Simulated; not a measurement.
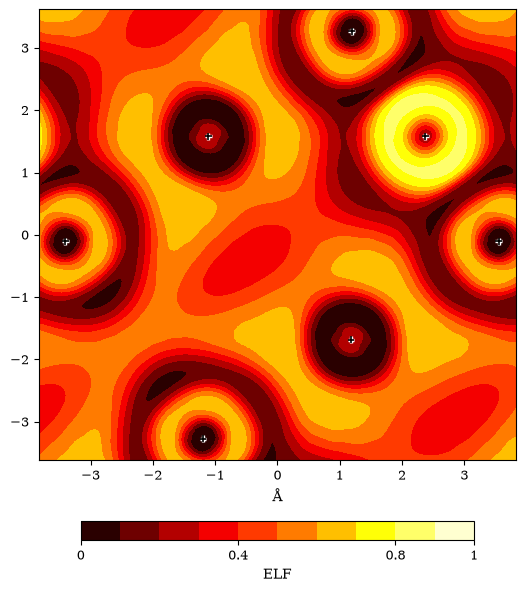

The ELF on a plane through atoms (crosses mark nuclei in the plane).

The calculation used DFT PBE, scalar-relativistic, plane waves, PAW.

Candidates:
A. Ti8Al8O (cell with a defect), a = 6.96 Å, b = 6.96 Å, c = 6.96 Å, α = 108.29°, β = 110.06°, γ = 110.06°. Computed without spin polarisation.
B. WO3, a = 5.30 Å, b = 5.30 Å, c = 3.93 Å, α = 90.00°, β = 90.00°, γ = 90.00°. Space group P4/nmm; not relaxed (largest force 1.1 eV/Å); computed pressure about 8 GPa in this cell.
C. TiCo3, a = 3.61 Å, b = 3.61 Å, c = 3.61 Å, α = 90.00°, β = 90.00°, γ = 90.00°. Space group Pm-3m; spin-polarised.

**Which system is this?**

Candidate A: Ti8Al8O on the (11̄0) plane of the calculation cell, which holds Ti, Al and O. Ti–O (2.06 Å): the ELF peaks at about 0.80 in the valence shell of O, 0.6 Å from its nucleus, and is about 0.10 at the midpoint: no localised pair shows between them.

Run times: 3 timed runs behind this (inputs of 4 to 17 atoms) needed 16 to 75 s of wall time each, on 1 to 4 threads of Arm Neoverse V1 or Intel Xeon at 2.5 GHz (Skylake/Cascade Lake). The hosts were shared, and the program was a development build.
